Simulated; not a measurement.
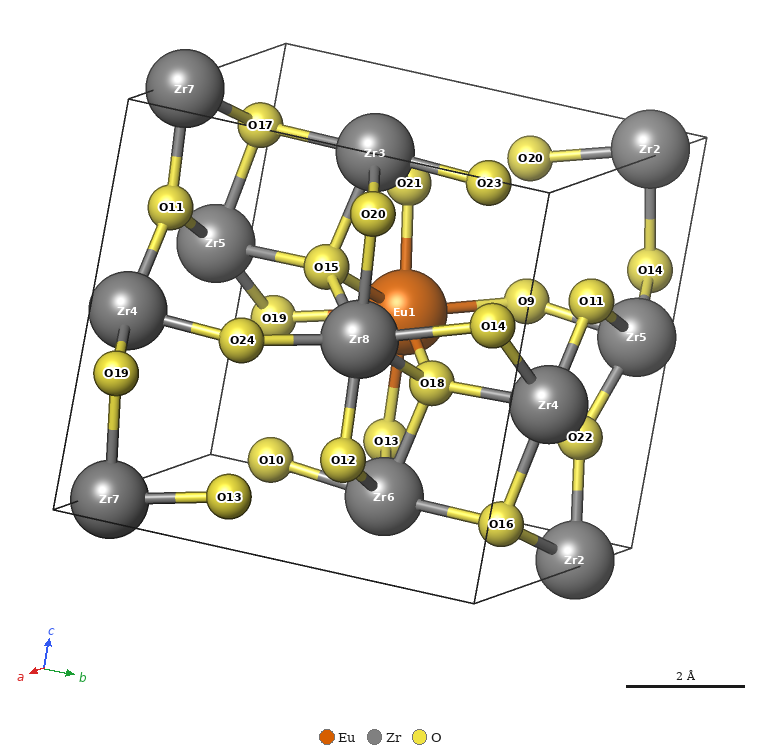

Fig. 1: The structure (ball-and-stick view of the cell of the calculation, seen slightly off an axis; atoms are numbered from 1 in the order of the input). An atom can appear more than once, as a periodic image.

**Single-point calculation of EuZr₇O₁₆ (charge −2) (part 1 of 2)**

System: EuZr₇O₁₆ (defect cell, 24 atoms in the cell, total charge −2).
Method: DFT PBE+U, scalar-relativistic, plane waves, PAW, Ueff = 6 eV on Eu f, spin-polarised.

The structure derives from a Materials Project entry. It belongs to a series of runs on one base structure; here: search for the state of the open shells. Figures and captions count atoms from 1; the log counts them from 0 in places.

Log:
```
Warning: where an SCF of this run starts from atoms to list the orders of its open shells, Eu (site 0, from 0) starts with 6.32 μB on its 4f shell, in the place of the 6.00 μB that the deck gives it: an open f shell starts with all that it can hold by Hund's first rule. To start from spheres of the given moment, type scf.initial_density.shell_occupations: []
Eu: projections on atomic orbitals take those of the free atom [Kr 4d10] 4f7 5s2 5p6 5d0 6s2, of charge +0.00 (hamiltonian.pseudopotentials.projection_atoms); the dataset's partial waves leave at most 1.0e-3 of an orbital's norm unspanned inside its sphere
Zr: projections on atomic orbitals take those of the free atom [Ar 3d10] 4s2 4p6 4d2 5s2, of charge +0.00 (hamiltonian.pseudopotentials.projection_atoms); the dataset's partial waves leave at most 4.4e-6 of an orbital's norm unspanned inside its sphere
O: projections on atomic orbitals take those of the free atom [He] 2s2 2p4, of charge +0.00 (hamiltonian.pseudopotentials.projection_atoms); the dataset's partial waves leave at most 1.9e-8 of an orbital's norm unspanned inside its sphere
Engine: dft, aarch64-unknown-linux-gnu
Pseudopotentials: kind: paw
Pseudopotential: Eu, paw, valence charge 17, recommended cutoff 420 eV (normal), Eu.paw
Pseudopotential: Zr, paw, valence charge 12, recommended cutoff 420 eV (normal), Zr.paw
Pseudopotential: O, paw, valence charge 6, recommended cutoff 420 eV (normal), O.paw
Functional definition: PBE
  parameter kappa = 0.804
  parameter beta = 0.06672455060314922
  exchange = pbe_x(kappa = kappa, mu = beta*pi^2/3)
  correlation = pbe_c(beta = beta)
Crystal: 24 atoms, lattice volume = 288.455 Å³
Basis set: ecut = 420 eV, 5661 PW (Γ), exchange–correlation on 96×100×100 points (8 copies of the dense FFT grid, shifted against one another)
Bands: 127, of which v1, the nominal top of the filled ones, is band 100 counted from 1 (99 counted from 0)
Symmetry: 1 space group operations
Space group: P1 (ITA 1), of the structure as read, at distance tolerance 6.6e-5 Å
Magnetic group: BNS 1.1 (UNI 1), of the structure as read, at distance tolerance 6.6e-5 Å
k-points: 1
Non-local potential: Eu, projectors of the file, l = 0: 3, l = 1: 2, l = 2: 2, l = 3: 3
Non-local potential: Zr, projectors of the file, l = 0: 3, l = 1: 2, l = 2: 2, l = 3: 2
Non-local potential: O, projectors of the file, l = 0: 2, l = 1: 2, l = 2: 1
PAW form: soft (Blöchl's): semilocal exchange-correlation on the pseudo side does not see the compensation charge
PAW one-centre angular grid: Eu, 590 points (default); XC on 64 Gauss nodes
PAW one-centre angular grid: Zr, 590 points (default); XC on 64 Gauss nodes
PAW one-centre angular grid: O, 110 points (default); XC on 64 Gauss nodes
Initial density: superposition of atomic densities (chi_scale 0.1, normalization cell, long waves kept (reshape's long-wave potential 0.18 eV rms))
Starting moments: Σ|m| = 6 μB on 1 of 24 sites
Initial wavefunctions: pseudopotential atomic-orbital guess
Functional: x = pbe(κ = 0.804, μ = 0.2195149727645171), c = pbe(β = 0.06672455060314922)
SCF iter   1: F=—  HF=-47146.463153 eV  |F-HF|=—  |Δ(HF+E_count)|=         —  Δρ=3.15e-2 (↑3.15e-2 ↓2.81e-2)  dr2=1.44e1  dr2_m=9.85e-2  M=7.000 μB ∫|m|=7.106 μB  β_m=0.30  ethr=3.10e-3  ⟨swp⟩=6.5  Hψ=995  notcnv=0  defer=5
Mixer restart at iter 1: flushing history
preconditioner: auto → Resta (q_TF=auto, 2.565 Å⁻¹)  ε∞=6.3  [insulator: Δε(μ)=0.192 eV  Ē_g=11.308 eV  σ=0.020 eV  W_gap=1.00  n_scr=76 (ndim 8)  ℏωp=26.0 eV  f_vac=0.000  D(μ)=0.00/eV (n_scr^D=0)  ε∞_Penn≈6.3]
spin=Collinear: Resta preconditioning applied to the charge; magnetization (m = ρ↑ − ρ↓) channel mixes plain (no charge-response kernel on spin).
SCF iter   2: F=—  HF=-47144.985330 eV  |F-HF|=—  |Δ(HF+E_count)|=    1.48e0  Δρ=2.09e-2 (↑2.00e-2 ↓2.09e-2)  dr2=6.58e0  dr2_m=5.51e-2  M=7.000 μB ∫|m|=7.125 μB  β_m=0.54  ethr=3.10e-3  ⟨swp⟩=2.0  Hψ=421  notcnv=0  defer=37
SCF iter   3: F=—  HF=-47144.517732 eV  |F-HF|=—  |Δ(HF+E_count)|=   4.68e-1  Δρ=7.55e-3 (↑7.45e-3 ↓7.55e-3)  dr2=8.52e-1  dr2_m=1.14e-2  M=7.000 μB ∫|m|=7.183 μB  β_m=0.59  ethr=3.10e-3  ⟨swp⟩=2.5  Hψ=342  notcnv=0  defer=37
SCF iter   4: F=—  HF=-47144.764437 eV  |F-HF|=—  |Δ(HF+E_count)|=   2.47e-1  Δρ=6.35e-3 (↑6.35e-3 ↓2.52e-3)  dr2=2.07e-1  dr2_m=1.76e-2  M=7.000 μB ∫|m|=7.215 μB  β_m=0.74  ethr=4.28e-4  ⟨swp⟩=3.0  Hψ=513  notcnv=0  defer=37
SCF iter   5: F=—  HF=-47145.104979 eV  |F-HF|=—  |Δ(HF+E_count)|=         —  Δρ=1.23e-2 (↑1.23e-2 ↓1.61e-3)  dr2=5.57e-1  dr2_m=9.55e-2  M=7.000 μB ∫|m|=7.221 μB  β_m=1.00  ethr=1.04e-4  ⟨swp⟩=3.0  Hψ=491  notcnv=0  defer=37
Mixer restart at iter 5: flushing history
SCF iter   6: F=—  HF=-47145.298155 eV  |F-HF|=—  |Δ(HF+E_count)|=   1.93e-1  Δρ=4.44e-3 (↑4.44e-3 ↓1.81e-3)  dr2=6.76e-2  dr2_m=9.37e-3  M=7.000 μB ∫|m|=7.204 μB  β_m=0.74  ethr=2.51e-5  ⟨swp⟩=4.5  Hψ=669  notcnv=0  defer=37
SCF iter   7: F=—  HF=-47145.242512 eV  |F-HF|=—  |Δ(HF+E_count)|=   5.56e-2  Δρ=7.16e-3 (↑7.16e-3 ↓1.14e-3)  dr2=2.01e-1  dr2_m=3.02e-2  M=7.000 μB ∫|m|=7.200 μB  β_m=0.58  ethr=2.51e-5  ⟨swp⟩=3.5  Hψ=502  notcnv=0  defer=37
SCF iter   8: F=—  HF=-47145.231435 eV  |F-HF|=—  |Δ(HF+E_count)|=   1.11e-2  Δρ=2.27e-3 (↑2.27e-3 ↓6.64e-4)  dr2=3.97e-2  dr2_m=2.73e-3  M=7.000 μB ∫|m|=7.196 μB  β_m=0.79  ethr=2.51e-5  ⟨swp⟩=3.0  Hψ=488  notcnv=0  defer=37
SCF iter   9: F=—  HF=-47145.240146 eV  |F-HF|=—  |Δ(HF+E_count)|=   8.71e-3  Δρ=5.62e-4 (↑5.62e-4 ↓2.82e-4)  dr2=1.22e-3  dr2_m=1.34e-4  M=7.000 μB ∫|m|=7.183 μB  β_m=0.89  ethr=2.00e-5  ⟨swp⟩=3.5  Hψ=499  notcnv=0  defer=37
SCF iter  10: F=—  HF=-47145.240968 eV  |F-HF|=—  |Δ(HF+E_count)|=   8.23e-4  Δρ=3.35e-4 (↑3.33e-4 ↓3.35e-4)  dr2=1.13e-3  dr2_m=3.63e-6  M=7.000 μB ∫|m|=7.182 μB  β_m=0.76  ethr=6.13e-7  ⟨swp⟩=2.0  Hψ=442  notcnv=0  defer=37
SCF iter  11: F=—  HF=-47145.240831 eV  |F-HF|=—  |Δ(HF+E_count)|=   1.37e-4  Δρ=1.37e-4 (↑1.37e-4 ↓6.00e-5)  dr2=8.23e-5  dr2_m=1.06e-5  M=7.000 μB ∫|m|=7.182 μB  β_m=0.77  ethr=5.67e-7  ⟨swp⟩=2.0  Hψ=439  notcnv=0  defer=37
SCF iter  12: F=—  HF=-47145.240840 eV  |F-HF|=—  |Δ(HF+E_count)|=   8.19e-6  Δρ=2.22e-5 (↑2.22e-5 ↓2.07e-5)  dr2=8.50e-6  dr2_m=5.67e-8  M=7.000 μB ∫|m|=7.182 μB  β_m=0.88  ethr=4.14e-8  ⟨swp⟩=2.0  Hψ=439  notcnv=0  defer=37
SCF iter  13: F=—  HF=-47145.240847 eV  |F-HF|=—  |Δ(HF+E_count)|=   7.45e-6  Δρ=2.55e-5 (↑2.55e-5 ↓2.27e-5)  dr2=5.83e-6  dr2_m=8.50e-8  M=7.000 μB ∫|m|=7.182 μB  β_m=0.70  ethr=4.27e-9  ⟨swp⟩=2.0  Hψ=439  notcnv=0  defer=37
SCF iter  14: F=—  HF=-47145.240847 eV  |F-HF|=—  |Δ(HF+E_count)|=   4.19e-7  Δρ=4.81e-6 (↑4.81e-6 ↓3.44e-6)  dr2=1.71e-7  dr2_m=1.58e-8  M=7.000 μB ∫|m|=7.182 μB  β_m=0.85  ethr=2.93e-9  ⟨swp⟩=2.0  Hψ=439  notcnv=0  defer=37
SCF iter  15: F=-47145.240847 eV  HF=-47145.240847 eV  |F-HF|=5.67e-8  |Δ(HF+E_count)|=   1.45e-7  Δρ=4.08e-6 (↑4.08e-6 ↓1.18e-6)  dr2=7.67e-8  dr2_m=9.89e-9  M=7.000 μB ∫|m|=7.182 μB  ethr=5.03e-11  ⟨swp⟩=14.0  Hψ=1613  notcnv=0
SCF 1 converged in 15 iterations: F = -47145.240847 eV  dr2 = 7.67e-8
  greatest PAW one-centre occupation: 1.001 electrons in one spin orbital (limit 2), on the Eu atom at site 0 (counted from 0), in its partial waves of l = 0
```

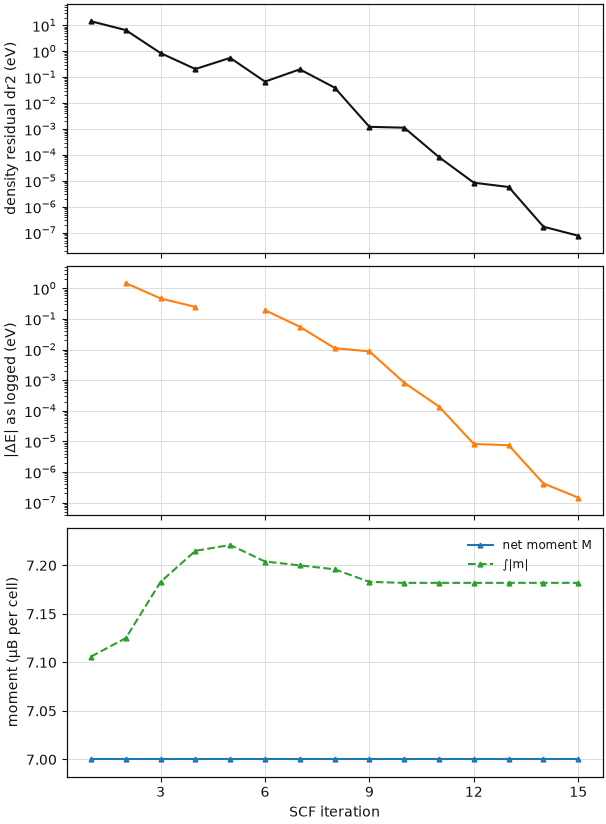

Fig. 2: Convergence of the self-consistent field: density residual dr2, size of the energy change and magnetic moment against the SCF iteration. The residual falls unevenly and jumps up by a factor of two or more 2 times on the way down. The net moment stays at 7.0 μB per cell.

```
SCF converged after 15 iterations
Magnetization: 7.0000 μB (103.0000 up, 96.0000 down)
Absolute magnetization: 7.1827 μB (∫|ρ↑−ρ↓|, with the PAW one-centre terms)
Spin contamination: 0.0084 ħ² per cell (⟨S²⟩ above its minimum at these occupations)
Per-site moments (μB) at R_I (Å): [(6.433093798019405, 0.9047114129750405), (0.003232111742317693, 0.8513629768554231), (0.010235069787015558, 0.8440639422099177), (0.0134451541905217, 0.8433618394393513), (0.009376217118072235, 0.8476653828712846), (0.011432180916228293, 0.836078643874309), (0.006255689987145549, 0.8446629362494317), (0.014191120660140381, 0.8497443425022394), (-0.01470404747685208, 0.8476653828712846), (0.0014966065485584326, 0.8513629768554231), (0.0004143212364362468, 0.8446629362494317), (0.001439000555116623, 0.8440639422099177), (-0.010614333852474954, 0.8853619432527998), (0.00035057744070467526, 0.8782757602890556), (-0.00801539672655526, 0.8870944084206817), (0.0008936704384007027, 0.8876635276362294), (0.0008911615555397212, 0.8851804754613894), (-0.010970504845628127, 0.8867648818397577), (-0.004996853996494644, 0.8773034549215422), (0.0008388422472504821, 0.8862709530153636), (-0.013109409621505138, 0.836078643874309), (0.0003386326811265072, 0.8616866141298989), (1.1875398097047395e-5, 0.850744562665408), (-0.009591176213632925, 0.8433618394393513)]
Free energy (F): -47145.240847 eV
Harris-Foulkes:  -47145.240847 eV  (|F-HF|=5.67e-8)
Internal energy: -47145.240847 eV  (E = F + TS)
E sigma→0 (E₀):  -47145.240847 eV
Fermi energy:    13.700386 eV
--- Per-component energies (eV) ---
  E_band       = -564.947753
  E_kinetic    = 5569.174492
  E_local      = -11373.630238  (includes V_loc(G=0)·N_el)
  E_nonlocal   = 1773.100100
  E_hartree    = 3968.393603
  E_xc         = -2533.217464
  E_vxc        = -3103.127331  (∫ρ·V_xc dr)
  E_hubbard    = 0.594480  (on-site DFT+U / exact-exchange correction)
  E_vhub       = -19.484078  (the Hubbard potential's part of the band-sum identity)
  E_paw        = -29590.213104  (= ΣΔE_a)
  E_vpaw       = -1347.794511  (= ΣTr[D̂ρ^β])
  E_aug_tail   = 0.039996  (compensation charges beyond the density's cutoff)
  E_ewald      = -14959.482711
  E_smearing   = -0.000000  (= −TS)
  E_closure    = -0.000000  (closes the sum)
  E_deformation_potential = -40.353378  (in the stress; not in F)
  Σ components = -47145.240847   (vs F -47145.240847, Δ=0.00e0)
--- Forces (eV/Å), atoms counted from 1 ---
  atom   1  Eu    -0.30702266    -0.05847650    -0.00664533
  atom   2  Zr    -0.16268990    -0.01105486    -0.14807853
  atom   3  Zr    -0.19513513     0.10770288     0.05353248
  atom   4  Zr    -0.18989132     0.38453622    -0.22993559
  atom   5  Zr     0.03238629    -0.28732320     0.46062246
  atom   6  Zr    -0.43243213     0.14479237     0.17842748
  atom   7  Zr     0.54967470     0.11447130    -0.13727948
  atom   8  Zr    -0.25892127     0.11944279     0.10961544
  atom   9  O      2.29607446     1.13032083    -0.19022396
  atom  10  O     -0.15066909    -0.03593778    -0.39382143
  atom  11  O      0.21401170     0.29702140    -0.58215741
  atom  12  O      0.26032322     0.38792670    -0.05492331
  atom  13  O     -0.98612465     1.04458064     1.06615837
  atom  14  O     -0.55308659    -0.24521283     0.13812252
  atom  15  O     -0.85492392    -1.06936368    -1.49829160
  atom  16  O      0.24307293    -0.34846968    -0.30872508
  atom  17  O     -0.19599571     0.14046930     0.07274245
  atom  18  O     -0.81427633     1.58900318    -1.11714965
  atom  19  O     -0.95632038    -0.70873668     0.46474771
  atom  20  O      0.25179929    -0.09892953     0.00535839
  atom  21  O      1.68854599    -2.13186817    -0.54079639
  atom  22  O     -0.02957137     0.02108922     0.24859065
  atom  23  O      0.04996481     0.04657923     0.41944336
  atom  24  O      0.50127205    -0.53259538     1.99067448
  max |Σ_I F_I| component: 6.50e-5 eV/Å
--- Band table (eV) ---
```

The PBE+U single point behind this (24 atoms in its input) needed 3.1 s of wall time on 8 threads of Arm Neoverse V2, with a peak memory of 0.63 GiB. The command was `dft run input.yaml --threads 8 --pin off --max-ram 16384MiB --backend cpu --events-out ev --progress --plain --runs-dir out`. The host was shared, and the program was a development build.
